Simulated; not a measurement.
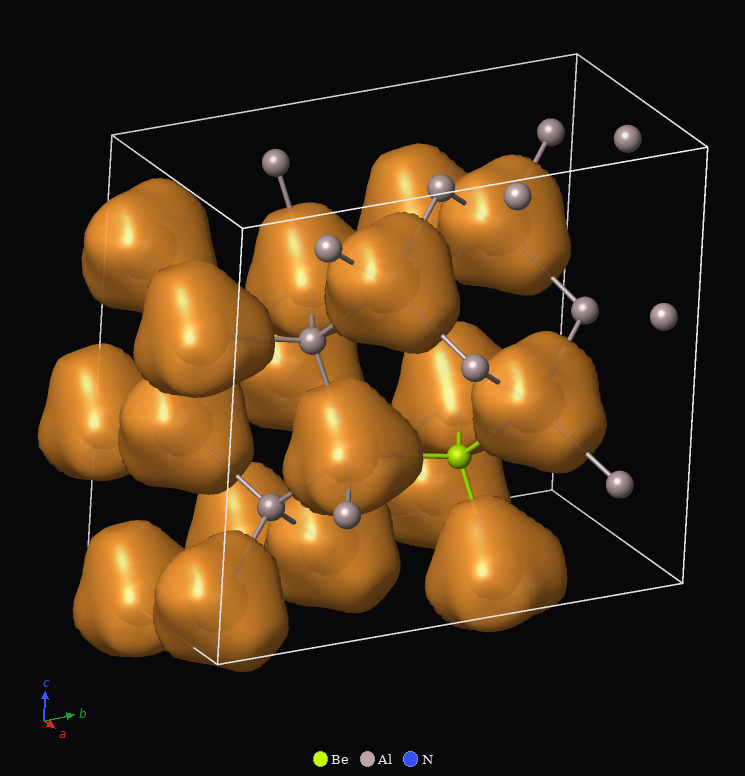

BeAl₁₇N₁₈ (cell charge −1, with a compensating background) (cell with a defect). Isosurface of the ELF at 0.7 (orange), seen slightly off an axis. Only the valence region is drawn (cores and ρ < 0.01 e/Å³ removed). Sticks mark near contacts.

All numbers below come from an electronic-structure code, DFT PBE, scalar-relativistic, plane waves, PAW.

**Identify the bonds, lone pairs and shells in this picture.**

The surface consists of 18 regions on N in which the atom's valence shell and bonds are merged, counted in one cell of 36 atoms. Any copies at cell faces, edges or corners count once.

Values along some short contacts:
Be–N (1.84 Å): the ELF peaks at about 0.90 between the atoms; a polar covalent bond. Al–N (1.88 Å): the ELF peaks at about 0.90 between the atoms; a polar covalent bond.

**Metal or insulator at this level of theory?**

It is gapped, with a Kohn–Sham gap of 5.1 eV at the computed k-points (the band edges may lie off the mesh, which would make the gap smaller).

Timing: the PBE relaxation behind this (36 atoms in its input) took 9.5 s of wall time on 8 threads of Arm Neoverse V2, with a peak memory of 0.73 GiB. The host was shared, and the program was a development build.
